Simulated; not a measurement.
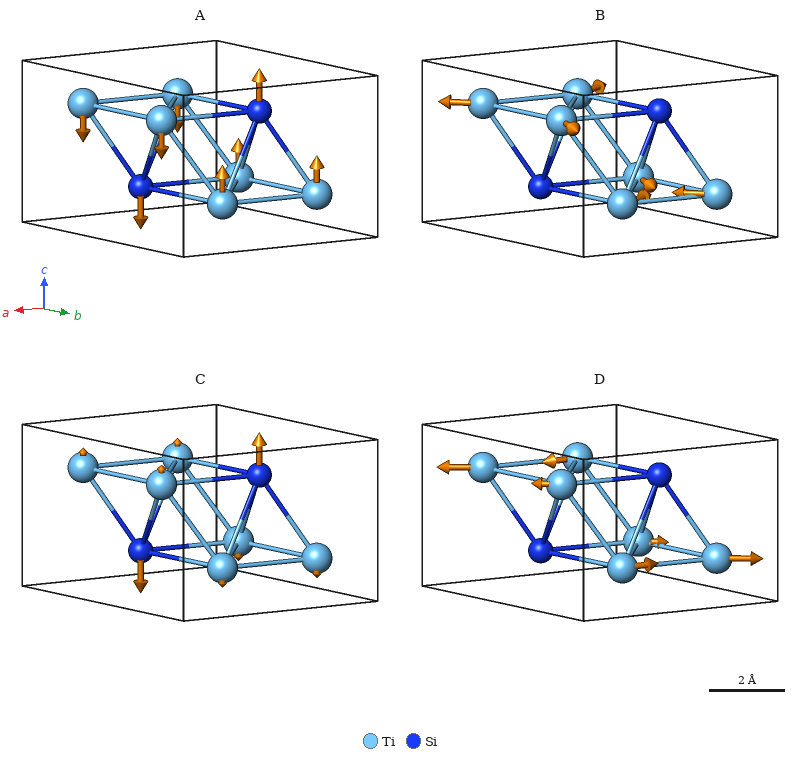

Four optical modes of solid Ti₃Si at 1.02 times its rest volume at the zone centre, in no order (one member of each degenerate set). The orange arrows are the displacements of the atoms (eigenvector over the root of the mass), of arbitrary overall length and sign. A ball-and-stick model of the cell of the calculation, seen from a free direction.

Theory: DFT LDA, scalar-relativistic, plane waves, PAW. Settings: plane-wave cutoff 420 eV; k-point mesh 6 × 6 × 8; occupations fermi dirac; smearing width 0.15 eV; no spin polarisation.

The frequencies depend somewhat on the k-mesh and the smearing.

Rank the modes by frequency, softest first.

D (76 cm⁻¹), A (198 cm⁻¹), B (272 cm⁻¹), C (313 cm⁻¹). D, E₂g: The Si atoms hardly move; atoms of one kind move against one another, with no net shift of their sublattice. A, B₁g: All motion is along c; atoms of one kind move against one another, with no net shift of any sublattice; the kinetic energy is shared as Ti 77 %, Si 23 %. B, B₂u: The Si atoms stay at rest; atoms of one kind move against one another, with no net shift of their sublattice; it stretches the shortest Ti–Ti bonds (2.70 Å). C, B₁g: All motion is along c; atoms of one kind move against one another, with no net shift of any sublattice; it stretches the Si–Ti bonds (2.73 Å); the kinetic energy is shared as Si 77 %, Ti 23 %. The crystal is metallic in this run.

Cost: the LDA phonon run behind this took 2.7 min (wall time) on 2 threads of AMD EPYC 7R43 (Zen 3), with a peak memory of 2.3 GiB. Command: `dft run input.yaml --threads 2 --pin off --max-ram 6144MiB --backend cpu --events-out ev --progress --plain --runs-dir out`. The host was shared, so the time is rough. The program was a development build.
